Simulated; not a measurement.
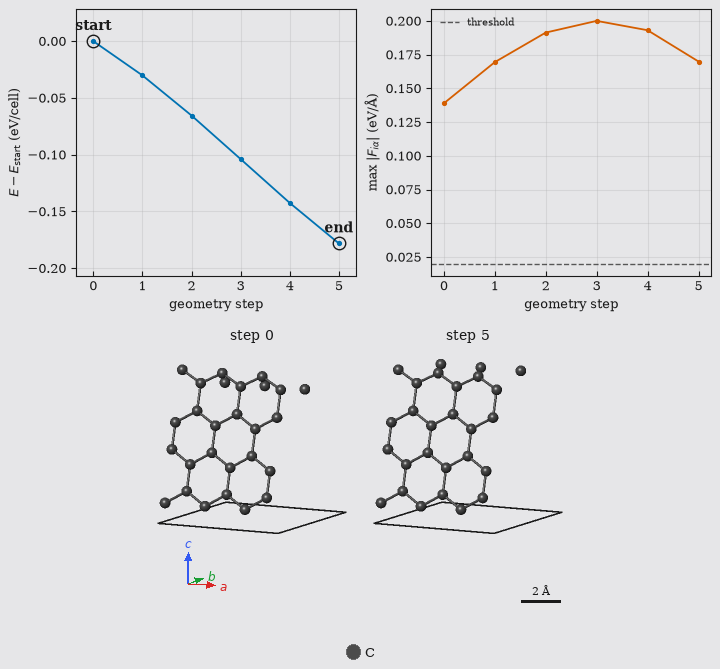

First and last geometry of a constrained relaxation of a slab of composition C (cut from the P6/mmm phase), with the history of the run. The picture is a ball-and-stick view of the 3 × 1 repeat of the cell, outlined in the plane, without the vacuum, seen slightly off an axis.

Case: C over the place (3/6, 2/6) of the surface cell, its height relaxed. The slab is the (1 0 1) face of C with C on it. 8 atoms are held fixed.

These are results of an electronic-structure code, DFT PBEsol, scalar-relativistic, plane waves, PAW, not measurements.

Input file:
```yaml
crystal:
  lattice:
    - [2.4588140226, 0.0, 0.0]
    - [-1.2294070113, 8.7848638378, 0.0]
    - [0.0, 0.0, 25.8863084286]
  atoms:
    - { symbol: C, position: [0.039169795, 0.0783395899, 0.3283589092] }
    - { symbol: C, position: [0.5489622436, 0.0979244873, 0.3549610354] }
    - { symbol: C, position: [0.5685471411, 0.1370942823, 0.4081652878] }
    - { symbol: C, position: [0.0783395899, 0.1566791797, 0.4347674139] }
    - { symbol: C, position: [0.0983391528, 0.1966795219, 0.4884477367] }
    - { symbol: C, position: [0.6080958882, 0.2161929013, 0.5144630978] }
    - { symbol: C, position: [0.6288531168, 0.2577114228, 0.5695621573] }
    - { symbol: C, position: [0.1376152981, 0.275236241, 0.5927073799] }
    - { symbol: C, position: [0.6376152981, 0.6085695743, 0.5556221384] }
basis:
  ecutwfc: 420
kpoints:
  mp_grid: { grid: [12, 4, 1] }
hamiltonian:
  xc: pbesol
scf:
  occupations: { method: gaussian, width: 0.1 }
output:
  forces: true
  eigenvalues: true
  write_density: true
  write_potential: true
  elf: true
  volumetric_format: npy
relax:
  adjacent_minimum: "off"
  f_tol: 0.02
  max_steps: 25
  constraints: [{ sites: [0, 1, 2, 3, 4, 5, 6, 7] }, { site: 8, fix: xy }]
efield:
  axis: 3
  dipole_correction: true
  ramp_width: 0.04
```

Command:
```bash
dft run input.yaml --threads 2 --pin off --max-ram 5120MiB --backend cpu --events-out ev --progress --plain --runs-dir out
```

Q: Did the run converge, and what did it change?

A: The run was cut off at its time limit before the relaxation converged, so the last structure is only a point on the way. Over 5 geometry steps the energy falls by 0.178 eV per cell of the calculation. The largest force component left free by the constraints goes from 0.14 to 0.17 eV/Å. C9 moves most: 0.98 Å along the normal (+c). The lattice vectors keep their values.

```
step  E − E(0), meV/atom  largest force component, eV/Å
   0                0.00                         0.1389
   1               -3.35                         0.1694
   2               -7.28                         0.1913
   3              -11.55                         0.2000
   4              -15.84                         0.1931
   5              -19.80                         0.1699
```

Limits of the set-up: the periodic images lie only 2.5 Å apart, so the values are limited by the cell's size.

Cost: the PBEsol relaxation behind this (9 atoms in its input) was stopped at its time limit after 3.9 min of wall time on 2 threads of Intel Xeon at 2.5 GHz (Skylake/Cascade Lake), with a peak memory of 0.81 GiB. The host was shared, so the time is rough. The program was a development build.
